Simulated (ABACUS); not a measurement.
# Electronic-structure run of KCl (part 1 of 2)

The run: band-structure run of KCl (Fm-3m, 2 atoms in the cell). Method and program: Kohn-Sham DFT of a periodic cell, rPW86PBE, GBRV ultrasoft 1.5 PBE, no spin polarisation (ABACUS 3.10.1).

The structure derives from an entry of the Crystallography Open Database.

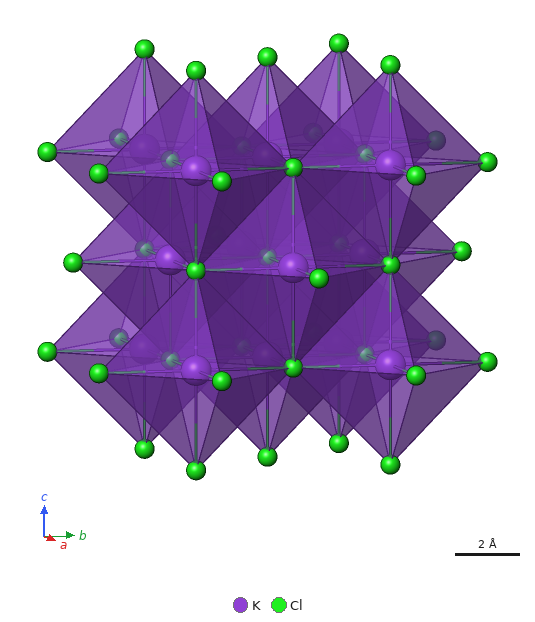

Fig. 1: The structure (polyhedral view of the cell 4 times as large as that of the calculation, set on its symmetry axes, seen slightly off an axis; polyhedra are completed across the faces of the cell).

Input:
```python
"""ABACUS run from a structure file: ASE reads it, the script writes STRU, KPT and INPUT."""
import re
import subprocess
import spglib
from ase import Atoms
from ase.io import read
from ase.units import Bohr

atoms = read("KCl.cif")
cell, frac, numbers = spglib.standardize_cell((atoms.cell[:], atoms.get_scaled_positions(), atoms.numbers), to_primitive=True, symprec=1e-4)
atoms = Atoms(numbers=numbers, cell=cell, scaled_positions=frac, pbc=True)  # the primitive cell
atoms = atoms[(-atoms.numbers).argsort(kind="stable")]  # ABACUS lists atoms element by element
pseudo = {'K': 'k_pbe_v1.4.uspp.F.UPF', 'Cl': 'cl_pbe_v1.4.uspp.F.UPF'}
orbital = {}
magmoms = None
kmesh = [6, 6, 6]
params = {
    'suffix': 'KCl',
    'calculation': 'scf',
    'basis_type': 'pw',
    'pseudo_dir': './',
    'symmetry': 1,
    'dft_functional': 'GGA_X_RPW86+GGA_C_PBE',
    'ecutwfc': 40,
    'pseudo_rcut': 10,
    'nspin': 1,
    'nbands': 18,
    'ks_solver': 'dav',
    'smearing_method': 'fd',
    'smearing_sigma': 0.00367493,
    'scf_thr': 1e-08,
    'scf_nmax': 100,
    'mixing_type': 'broyden',
    'mixing_beta': 0.7,
    'cal_force': 1,
    'cal_stress': 1,
    'ecutrho': 320,
    'out_chg': 1,
    'kpar': 4,
}

symbols = atoms.get_chemical_symbols()
elements = list(dict.fromkeys(symbols))
lines = ["ATOMIC_SPECIES"] + [f"{e} {atoms.get_masses()[symbols.index(e)]:.4f} {pseudo[e]}" for e in elements]
if orbital:
    lines += ["", "NUMERICAL_ORBITAL"] + [orbital[e] for e in elements]
lines += ["", "LATTICE_CONSTANT", f"{1 / Bohr:.10f}", "", "LATTICE_VECTORS"]
lines += [" ".join(f"{x:.10f}" for x in v) for v in atoms.cell]
lines += ["", "ATOMIC_POSITIONS", "Direct"]
for e in elements:
    lines += ["", e, "0.0", str(symbols.count(e))]
    for i, p in enumerate(atoms.get_scaled_positions(wrap=False)):
        if symbols[i] == e:
            mag = "" if magmoms is None else " mag " + " ".join(str(x) for x in (magmoms[i] if isinstance(magmoms[i], list) else [magmoms[i]]))
            lines.append(" ".join(f"{x:.10f}" for x in p) + " 1 1 1" + mag)
open("STRU", "w").write("\n".join(lines) + "\n")
open("KPT", "w").write("K_POINTS\n0\nGamma\n%d %d %d 0 0 0\n" % tuple(kmesh))
open("INPUT", "w").write("INPUT_PARAMETERS\n" + "".join(f"{k:<20s}{v}\n" for k, v in params.items()))

done = subprocess.run(['mpirun', '-np', '4', 'abacus'])
if done.returncode:
    raise SystemExit(done.returncode)
log = open("OUT.KCl/running_scf.log").read()
print("final energy (eV):", re.findall(r"FINAL_ETOT_IS (\S+)", log))
```

File KCl.cif:
```
data_KCl
_cell_length_a 6.29294000
_cell_length_b 6.29294000
_cell_length_c 6.29294000
_cell_angle_alpha 90.00000000
_cell_angle_beta 90.00000000
_cell_angle_gamma 90.00000000
_space_group_name_H-M_alt 'Fm-3m'
_space_group_name_Hall '-F 4 2 3'
_space_group_IT_number 225
loop_
_space_group_symop_operation_xyz
'x,y,z'
'-x,-y,-z'
'-y,x,z'
'y,-x,-z'
'-x,-y,z'
'x,y,-z'
'y,-x,z'
'-y,x,-z'
'x,-y,-z'
'-x,y,z'
'-y,-x,-z'
'y,x,z'
'-x,y,-z'
'x,-y,z'
'y,x,-z'
'-y,-x,z'
'z,x,y'
'-z,-x,-y'
'z,-y,x'
'-z,y,-x'
'z,-x,-y'
'-z,x,y'
'z,y,-x'
'-z,-y,x'
'-z,x,-y'
'z,-x,y'
'-z,-y,-x'
'z,y,x'
'-z,-x,y'
'z,x,-y'
'-z,y,x'
'z,-y,-x'
'y,z,x'
'-y,-z,-x'
'x,z,-y'
'-x,-z,y'
'-y,z,-x'
'y,-z,x'
'-x,z,y'
'x,-z,-y'
'-y,-z,x'
'y,z,-x'
'-x,-z,-y'
'x,z,y'
'y,-z,-x'
'-y,z,x'
'x,-z,y'
'-x,z,-y'
'x,y+1/2,z+1/2'
'-x,-y+1/2,-z+1/2'
'-y,x+1/2,z+1/2'
'y,-x+1/2,-z+1/2'
'-x,-y+1/2,z+1/2'
'x,y+1/2,-z+1/2'
'y,-x+1/2,z+1/2'
'-y,x+1/2,-z+1/2'
'x,-y+1/2,-z+1/2'
'-x,y+1/2,z+1/2'
'-y,-x+1/2,-z+1/2'
'y,x+1/2,z+1/2'
'-x,y+1/2,-z+1/2'
'x,-y+1/2,z+1/2'
'y,x+1/2,-z+1/2'
'-y,-x+1/2,z+1/2'
'z,x+1/2,y+1/2'
'-z,-x+1/2,-y+1/2'
'z,-y+1/2,x+1/2'
'-z,y+1/2,-x+1/2'
'z,-x+1/2,-y+1/2'
'-z,x+1/2,y+1/2'
'z,y+1/2,-x+1/2'
'-z,-y+1/2,x+1/2'
'-z,x+1/2,-y+1/2'
'z,-x+1/2,y+1/2'
'-z,-y+1/2,-x+1/2'
'z,y+1/2,x+1/2'
'-z,-x+1/2,y+1/2'
'z,x+1/2,-y+1/2'
'-z,y+1/2,x+1/2'
'z,-y+1/2,-x+1/2'
'y,z+1/2,x+1/2'
'-y,-z+1/2,-x+1/2'
'x,z+1/2,-y+1/2'
'-x,-z+1/2,y+1/2'
'-y,z+1/2,-x+1/2'
'y,-z+1/2,x+1/2'
'-x,z+1/2,y+1/2'
'x,-z+1/2,-y+1/2'
'-y,-z+1/2,x+1/2'
'y,z+1/2,-x+1/2'
'-x,-z+1/2,-y+1/2'
'x,z+1/2,y+1/2'
'y,-z+1/2,-x+1/2'
'-y,z+1/2,x+1/2'
'x,-z+1/2,y+1/2'
'-x,z+1/2,-y+1/2'
'x+1/2,y,z+1/2'
'-x+1/2,-y,-z+1/2'
'-y+1/2,x,z+1/2'
'y+1/2,-x,-z+1/2'
'-x+1/2,-y,z+1/2'
'x+1/2,y,-z+1/2'
'y+1/2,-x,z+1/2'
'-y+1/2,x,-z+1/2'
'x+1/2,-y,-z+1/2'
'-x+1/2,y,z+1/2'
'-y+1/2,-x,-z+1/2'
'y+1/2,x,z+1/2'
'-x+1/2,y,-z+1/2'
'x+1/2,-y,z+1/2'
'y+1/2,x,-z+1/2'
'-y+1/2,-x,z+1/2'
'z+1/2,x,y+1/2'
'-z+1/2,-x,-y+1/2'
'z+1/2,-y,x+1/2'
'-z+1/2,y,-x+1/2'
'z+1/2,-x,-y+1/2'
'-z+1/2,x,y+1/2'
'z+1/2,y,-x+1/2'
'-z+1/2,-y,x+1/2'
'-z+1/2,x,-y+1/2'
'z+1/2,-x,y+1/2'
'-z+1/2,-y,-x+1/2'
'z+1/2,y,x+1/2'
'-z+1/2,-x,y+1/2'
'z+1/2,x,-y+1/2'
'-z+1/2,y,x+1/2'
'z+1/2,-y,-x+1/2'
'y+1/2,z,x+1/2'
'-y+1/2,-z,-x+1/2'
'x+1/2,z,-y+1/2'
'-x+1/2,-z,y+1/2'
'-y+1/2,z,-x+1/2'
'y+1/2,-z,x+1/2'
'-x+1/2,z,y+1/2'
'x+1/2,-z,-y+1/2'
'-y+1/2,-z,x+1/2'
'y+1/2,z,-x+1/2'
'-x+1/2,-z,-y+1/2'
'x+1/2,z,y+1/2'
'y+1/2,-z,-x+1/2'
'-y+1/2,z,x+1/2'
'x+1/2,-z,y+1/2'
'-x+1/2,z,-y+1/2'
'x+1/2,y+1/2,z'
'-x+1/2,-y+1/2,-z'
'-y+1/2,x+1/2,z'
'y+1/2,-x+1/2,-z'
'-x+1/2,-y+1/2,z'
'x+1/2,y+1/2,-z'
'y+1/2,-x+1/2,z'
'-y+1/2,x+1/2,-z'
'x+1/2,-y+1/2,-z'
'-x+1/2,y+1/2,z'
'-y+1/2,-x+1/2,-z'
'y+1/2,x+1/2,z'
'-x+1/2,y+1/2,-z'
'x+1/2,-y+1/2,z'
'y+1/2,x+1/2,-z'
'-y+1/2,-x+1/2,z'
'z+1/2,x+1/2,y'
'-z+1/2,-x+1/2,-y'
'z+1/2,-y+1/2,x'
'-z+1/2,y+1/2,-x'
'z+1/2,-x+1/2,-y'
'-z+1/2,x+1/2,y'
'z+1/2,y+1/2,-x'
'-z+1/2,-y+1/2,x'
'-z+1/2,x+1/2,-y'
'z+1/2,-x+1/2,y'
'-z+1/2,-y+1/2,-x'
'z+1/2,y+1/2,x'
'-z+1/2,-x+1/2,y'
'z+1/2,x+1/2,-y'
'-z+1/2,y+1/2,x'
'z+1/2,-y+1/2,-x'
'y+1/2,z+1/2,x'
'-y+1/2,-z+1/2,-x'
'x+1/2,z+1/2,-y'
'-x+1/2,-z+1/2,y'
'-y+1/2,z+1/2,-x'
'y+1/2,-z+1/2,x'
'-x+1/2,z+1/2,y'
'x+1/2,-z+1/2,-y'
'-y+1/2,-z+1/2,x'
'y+1/2,z+1/2,-x'
'-x+1/2,-z+1/2,-y'
'x+1/2,z+1/2,y'
'y+1/2,-z+1/2,-x'
'-y+1/2,z+1/2,x'
'x+1/2,-z+1/2,y'
'-x+1/2,z+1/2,-y'
loop_
_atom_site_label
_atom_site_type_symbol
_atom_site_symmetry_multiplicity
_atom_site_Wyckoff_symbol
_atom_site_fract_x
_atom_site_fract_y
_atom_site_fract_z
_atom_site_occupancy
K1 K 4 a 0.0000000000 0.0000000000 0.0000000000 1
Cl1 Cl 4 b 0.5000000000 0.0000000000 0.0000000000 1
```

File INPUT:
```
INPUT_PARAMETERS
suffix              KCl
calculation         scf
basis_type          pw
pseudo_dir          ./
symmetry            1
dft_functional      GGA_X_RPW86+GGA_C_PBE
ecutwfc             40
pseudo_rcut         10
nspin               1
nbands              18
ks_solver           dav
smearing_method     fd
smearing_sigma      0.00367493
scf_thr             1e-08
scf_nmax            100
mixing_type         broyden
mixing_beta         0.7
cal_force           1
cal_stress          1
ecutrho             320
out_chg             1
kpar                4
```

File STRU:
```
ATOMIC_SPECIES
K 39.0983 k_pbe_v1.4.uspp.F.UPF
Cl 35.4500 cl_pbe_v1.4.uspp.F.UPF

LATTICE_CONSTANT
1.8897261258

LATTICE_VECTORS
0.0000000000 3.1464700000 3.1464700000
3.1464700000 0.0000000000 3.1464700000
3.1464700000 3.1464700000 0.0000000000

ATOMIC_POSITIONS
Direct

K
0.0
1
0.0000000000 0.0000000000 -0.0000000000 1 1 1

Cl
0.0
1
0.5000000000 0.5000000000 0.5000000000 1 1 1
```

File KPT:
```
K_POINTS
0
Gamma
6 6 6 0 0 0
```

Run on 4 threads of Intel Xeon @ 2.50GHz (Skylake/Cascade Lake), 64 GiB of memory available, shared host.

Run as:
```bash
OMP_NUM_THREADS=1 python run_abacus.py > log
```

Log:
```
ABACUS v3.10.1

               Atomic-orbital Based Ab-initio Computation at UStc

 ------------------------------------------------------------------------------------

 READING GENERAL INFORMATION
                           global_out_dir = OUT.KCl/
                           global_in_card = INPUT
                               pseudo_dir = ./
                              orbital_dir =
                                    DSIZE = 4
                                    GSIZE = 1

 READING UNITCELL INFORMATION
                                    ntype = 2
                  lattice constant (Bohr) = 1.88973
              lattice constant (Angstrom) = 1

 READING ATOM TYPE 1
                               atom label = K
                      L=0, number of zeta = 1
                      L=1, number of zeta = 1
                      L=2, number of zeta = 1
             number of atom for this type = 1

 READING ATOM TYPE 2
                               atom label = Cl
                      L=0, number of zeta = 1
                      L=1, number of zeta = 1
                      L=2, number of zeta = 1
             number of atom for this type = 1

                        TOTAL ATOM NUMBER = 2
DIRECT COORDINATES
    atom                   x                   y                   z     mag                  vx                  vy                  vz
taud_K1            0.0000000000        0.0000000000        0.0000000000  0.0000        0.0000000000        0.0000000000        0.0000000000
taud_Cl1            0.5000000000        0.5000000000        0.5000000000  0.0000        0.0000000000        0.0000000000        0.0000000000

                          Volume (Bohr^3) = 420.434
                             Volume (A^3) = 62.3018

 Lattice vectors: (Cartesian coordinate: in unit of a_0)
                   +0            +3.14647            +3.14647
             +3.14647                  +0            +3.14647
             +3.14647            +3.14647                  +0
 Reciprocal vectors: (Cartesian coordinate: in unit of 2 pi/a_0)
            -0.158908           +0.158908           +0.158908
            +0.158908           -0.158908           +0.158908
            +0.158908           +0.158908           -0.158908
 The esolver type has been set to : ksdft_pw

                PAO radial cut off (Bohr) = 10

 Read in pseudopotential file is k_pbe_v1.4.uspp.F.UPF
                     pseudopotential type = US
          exchange-correlation functional = PBE
                 nonlocal core correction = 1
                        valence electrons = 9
                                     lmax = 2
                           number of zeta = 4
                     number of projectors = 6
                           L of projector = 0
                           L of projector = 0
                           L of projector = 1
                           L of projector = 1
                           L of projector = 2
                           L of projector = 2
 XC functional updated to : GGA_X_RPW86+GGA_C_PBE
          exchange-correlation functional = GGA_X_RPW86+GGA_C_PBE
                PAO radial cut off (Bohr) = 10

 Read in pseudopotential file is cl_pbe_v1.4.uspp.F.UPF
                     pseudopotential type = US
          exchange-correlation functional = PBE
                 nonlocal core correction = 1
                        valence electrons = 7
                                     lmax = 2
                           number of zeta = 2
                     number of projectors = 6
                           L of projector = 0
                           L of projector = 0
                           L of projector = 1
                           L of projector = 1
                           L of projector = 2
                           L of projector = 2
 XC functional updated to : GGA_X_RPW86+GGA_C_PBE
          exchange-correlation functional = GGA_X_RPW86+GGA_C_PBE
     initial pseudo atomic orbital number = 12

 SETUP THE ELECTRONS NUMBER
             electron number of element K = 9
       total electron number of element K = 9
            electron number of element Cl = 7
      total electron number of element Cl = 7
            AUTOSET number of electrons:  = 16
                           occupied bands = 8
                                   NBANDS = 18
                                   NLOCAL = 18

%%%%%%%%%%%%%%%%%%%%%%%%%%%%%%%%%%%%%%%%%%%%%%%%%%%%%%%%%%%%%%%%%%%%%%%%%%%%%%%%%%%%%%%%%%%%%%%%%%%%%%%%%%
 Warning: the number of valence electrons in pseudopotential > 1 for K: [Ar] 4s1
 Pseudopotentials with additional electrons can yield (more) accurate outcomes, but may be less efficient.
 If you're confident that your chosen pseudopotential is appropriate, you can safely ignore this warning.
%%%%%%%%%%%%%%%%%%%%%%%%%%%%%%%%%%%%%%%%%%%%%%%%%%%%%%%%%%%%%%%%%%%%%%%%%%%%%%%%%%%%%%%%%%%%%%%%%%%%%%%%%%

 SETUP THE PLANE WAVE BASIS
 energy cutoff for charge/potential (unit:Ry) = 160
            fft grid for charge/potential = [ 36, 36, 36 ]
                        fft grid division = [ 1, 1, 1 ]
        big fft grid for charge/potential = [ 48, 48, 48 ]
                                     nbxx = 110592
                                     nrxx = 46656

 SETUP PLANE WAVES FOR CHARGE/POTENTIAL
                    number of plane waves = 14331
                         number of sticks = 769

 PARALLEL PW FOR CHARGE/POTENTIAL
     PROC   COLUMNS(POT)             PW
        1            769          14331
 --------------- sum -------------------
        1            769          14331
                            number of |g| = 193
                                  max |g| = 14.4188
                                  min |g| = 0

 energy cutoff for dense charge/potential (unit:Ry) = 320
      fft grid for dense charge/potential = [ 48, 48, 48 ]
                                     nrxx = 110592

 SETUP PLANE WAVES FOR dense CHARGE/POTENTIAL
                    number of plane waves = 40677
                         number of sticks = 1555

 PARALLEL PW FOR dense CHARGE/POTENTIAL
     PROC   COLUMNS(POT)             PW
        1           1555          40677
 --------------- sum -------------------
        1           1555          40677
                            number of |g| = 384
                                  max |g| = 28.8881
                                  min |g| = 0

----------- Double Check Mixing Parameters Begin ------------
mixing_type: broyden
mixing_beta: 0.7
mixing_gg0: 1
mixing_gg0_min: 0.1
mixing_ndim: 8
----------- Double Check Mixing Parameters End ------------

 LATTICE VECTORS: (CARTESIAN COORDINATE: IN UNIT OF A0)
                   +0            +3.14647            +3.14647
             +3.14647                  +0            +3.14647
             +3.14647            +3.14647                  +0
                       right hand lattice = 1
                                   NORM_A = 4.44978
                                   NORM_B = 4.44978
                                   NORM_C = 4.44978
                           ALPHA (DEGREE) = 60
                           BETA  (DEGREE) = 60
                           GAMMA (DEGREE) = 60
```
